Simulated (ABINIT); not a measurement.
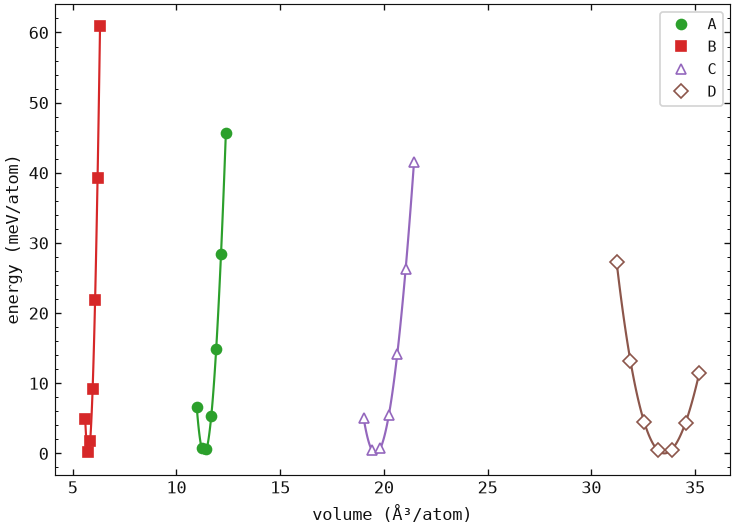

The plot gives the computed energy against volume, with one curve for each compound, for BN, BP, GaP and HgTe (all in space group F-43m (No. 216)). The labels are replaced by letters.

Calculation (ABINIT 10.8.3): plane-wave DFT, no spin polarisation; energies at scaled volumes of the given cell, shape and fractions fixed, counted from the fit's minimum, third-order Birch-Murnaghan fit. Level: LDA-PZ.

- occupations: Fermi–Dirac
- smearing width: 0.05 eV
- potentials: JTH PAW LDA v2.0

Question: Which letter stands for which compound?

Answer: A: BP; B: BN; C: GaP; D: HgTe.

Caveats: pressures at fixed basis lie under the slope of the energies; spin-orbit coupling left out, heavy elements (HgTe); the cutoff is too low for a sound stress, which is left out (BN).

Timing: 4 timed runs behind this (LDA-PZ equation of state; inputs of 2 atoms) needed 31 s to 4.8 min of wall time each, on one thread of various AMD EPYC and Arm Neoverse processors. Launch command: `abinit run.abi > log 2>&1`. The hosts were shared with other jobs.
